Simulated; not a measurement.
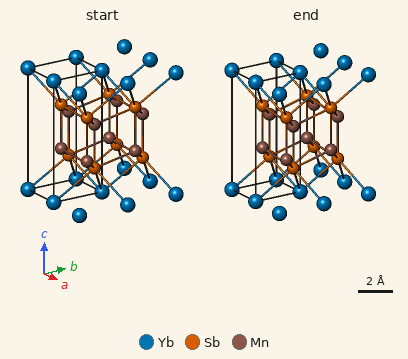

The structure of crystalline YbMn2Sb2 (set up in P-3m1) before (left) and after (right) a relaxation, at one scale.

Style: ball-and-stick. Shown: the cell of the calculation, repeated 2 × 2 × 1 with one cell outlined, slightly off an axis.

The run lets cell and atoms move.

All numbers below come from Kohn-Sham DFT of a periodic cell, PBEsol, built-in PAW.

Input file:
```yaml
crystal:
  lattice:
    - [4.522, 0.0, 0.0]
    - [-2.261, 3.9161668759, 0.0]
    - [0.0, 0.0, 7.439]
  atoms:
    - { symbol: Yb, position: [0.0, 0.0, 0.0], spin: 1.0 }
    - { symbol: Sb, position: [0.6666666667, 0.3333333333, 0.74] }
    - { symbol: Sb, position: [0.3333333333, 0.6666666667, 0.26] }
    - { symbol: Mn, position: [0.6666666667, 0.3333333333, 0.38], spin: 4.0 }
    - { symbol: Mn, position: [0.3333333333, 0.6666666667, 0.62], spin: 4.0 }
hamiltonian:
  xc: pbesol
  pseudopotentials: { kind: paw }
magnetization:
  spin_polarized: true
kpoints:
  mp_grid: { grid: [7, 7, 4] }
scf:
  occupations: { method: fermi_dirac, width: 0.05 }
output:
  forces: true
  stress: true
  eigenvalues: true
  write_density: true
  write_potential: true
  elf: true
  volumetric_format: npy
relax:
  f_tol: 0.01
  max_steps: 40
  cell: { stress_tol: 0.05 }
```

Command:
```bash
dft run input.yaml --threads 2 --pin off --max-ram 5632MiB --backend cpu --events-out ev --progress --plain --runs-dir out
```

> Describe what moved and what it gained.

The largest moves relative to the cell, 0.075 Å, are those of Mn atoms. Largest moves by element: Mn 0.075 Å, Sb 0.026 Å. Yb stays in place. The volume changes by −16.6 %, with a = b 4.522 → 4.170 Å (−7.8 %), c 7.439 → 7.297 Å (−1.9 %). Among the contacts that change: Sb–Yb 3.249 → 3.049 Å, Mn–Sb 2.759 → 2.598 Å, Mn–Sb 2.678 → 2.579 Å. Bond angles that change, for instance: Sb–Mn–Sb 110.1° → 106.7°, Sb–Mn–Sb 108.9° → 112.1°. The space group stays P-3m1 (No. 164). After 6 accepted moves (7 points after the start) the energy has fallen by 81.3 meV per atom. Largest force component: 0.39 eV/Å at the start, 0.0029 eV/Å at the end. Pressure: −4.07 GPa at the start and −0.01 GPa at the end. At 1 point the geometry stayed and the basis and grid were re-selected for the new cell (energy shift of 1.0 meV per atom at most each time). The program noted that the starting moments weren't kept. The run may lie on a higher electronic state than the lowest, so the end point isn't shown to be the ground-state structure.

Limits of the set-up: only the magnetic order of this start and cell was tried (total moment 5.7 μB per cell); 4f states are treated without a Hubbard U.

Time and hardware: the PBEsol cell relaxation behind this (5 atoms in its input) took 3.4 min of wall time on 2 threads of Arm Neoverse V2, with a peak memory of 0.68 GiB. The host was shared, and the program was a development build.
